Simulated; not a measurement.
```xyz
22
Lattice="8.1252 0.0000 0.0000 -4.0626 7.0366 0.0000 0.0000 0.0000 24.9623" Properties=species:S:1:pos:R:3 pbc="T T T"
As    4.0626    0.0000    7.9999
As    2.0313    3.5183    7.9999
As    0.0000    0.0000    7.9999
As   -2.0313    3.5183    7.9999
Ga   -2.0313    5.8638    8.8292
Ga    0.0000    2.3455    8.8292
Ga    2.0313    5.8638    8.8292
Ga    4.0626    2.3455    8.8292
As    2.0287    5.8671   11.5952
As    4.0520    2.3436   11.5817
As   -2.0346    5.8690   11.5778
As    0.0009    2.3456   11.5750
Ga   -0.0079    4.6896   12.0710
Ga    2.0249    1.1726   12.1539
Ga    4.0645    4.6884   12.0718
Ga    6.0898    1.1835   12.0695
C     2.6389    0.9982   15.2692
C     1.3029    1.0665   15.2537
H     3.1639    0.0557   15.1052
H     3.2586    1.8784   15.4454
H     0.7749    2.0068   15.4165
H     0.6850    0.1844   15.0762
```

Method: DFT PBE, scalar-relativistic, plane waves, PAW.

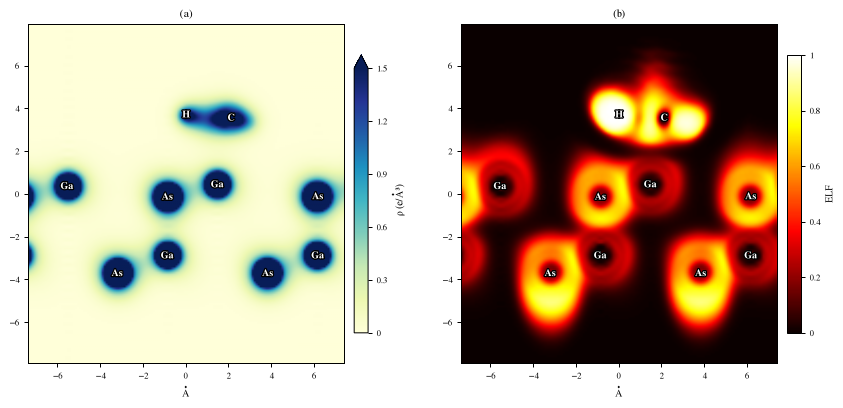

Ga4As4H2C (slab). (a) valence electron density; (b) ELF on the (110) plane of the calculation cell, a cut from vacuum to vacuum.

Core electrons are frozen (PAW), and the valence fields are smoothed inside the atomic spheres.

### What do the fields say about this system?

- The plane passes through As, Ga, C and H nuclei.
- Atoms just off the plane (C, 0.6 Å away and H, 0.5 Å away) can leave unmarked features too.
- Ga–As (2.41 Å): the density is about 0.52 e/Å³ at the midpoint; the ELF peaks at about 0.75 between the atoms.
- Ga–As (2.49 Å): the density is about 0.46 e/Å³ at the midpoint; the ELF is about 0.70 at the midpoint.
- Ga–As (2.75 Å): ρ at the midpoint is about 0.31 e/Å³, with its minimum of 0.23 e/Å³ about 1.2 Å from Ga; the ELF is about 0.60 at the midpoint.
- The density dies away to nearly zero in the vacuum.
- The ELF also peaks beside As, away from the bonds: lone-pair regions.
- The features right at Ga lie inside the PAW spheres, where the map follows smoothed inner orbitals and isn't to be read closely.

Timing: the PBE relaxation behind this (22 atoms in its input) took 6.8 min of wall time on 4 threads of Intel Xeon Platinum 8488C (Sapphire Rapids), with a peak memory of 4 GiB. Command: `dft run input.yaml --threads 4 --pin off --max-ram 10240MiB --backend cpu --events-out ev --progress --plain --runs-dir out`. The host was shared with other jobs. The program was a development build.
